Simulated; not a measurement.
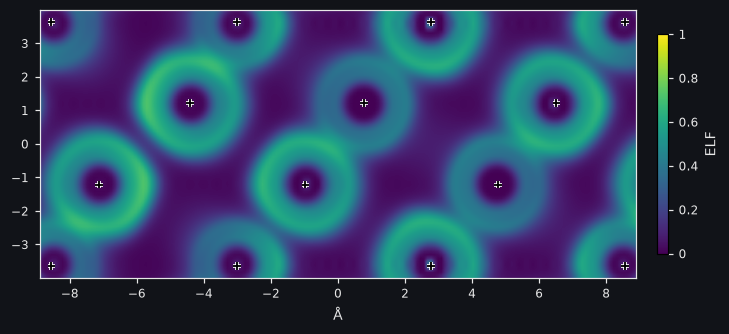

The ELF on a plane through atoms (crosses mark nuclei in the plane).

All numbers below come from DFT PBEsol, scalar-relativistic, plane waves, PAW.

Candidates:
A. Ge2Sb2Te5, a = 4.20 Å, b = 4.20 Å, c = 17.10 Å, α = 90.00°, β = 90.00°, γ = 120.00°. Space group P-3m1; a cell that goes back to a database of computed crystals (as listed there, or changed since), not necessarily the ambient phase.
B. Co3Sn2, a = 4.16 Å, b = 4.16 Å, c = 4.99 Å, α = 90.00°, β = 90.00°, γ = 120.00°. Space group P-6m2; a cell that goes back to a database of computed crystals (as listed there, or changed since), not necessarily the ambient phase; spin-polarised.

Q: Which candidate gave the map?

A: Candidate A: Ge2Sb2Te5 on the (110) plane of the conventional cell, which holds Ge, Sb and Te. Ge–Te (2.81 Å): the ELF peaks at about 0.70 in the valence shell of Te, 1.3 Å from its nucleus, and is about 0.70 at the midpoint. Sb–Te (2.99 Å): the ELF peaks at about 0.65 in the valence shell of Te, 1.3 Å from its nucleus, and is about 0.60 at the midpoint.

Wall times: PBEsol single point (5 atoms), 83 s on 2 threads of Intel Xeon Platinum 8259CL (Skylake/Cascade Lake); PBEsol cell relaxation (9 atoms), 3.3 min on 2 threads of Arm Neoverse V2. Each time covers all that its run computed. The hosts were shared with other jobs. The program was a development build.
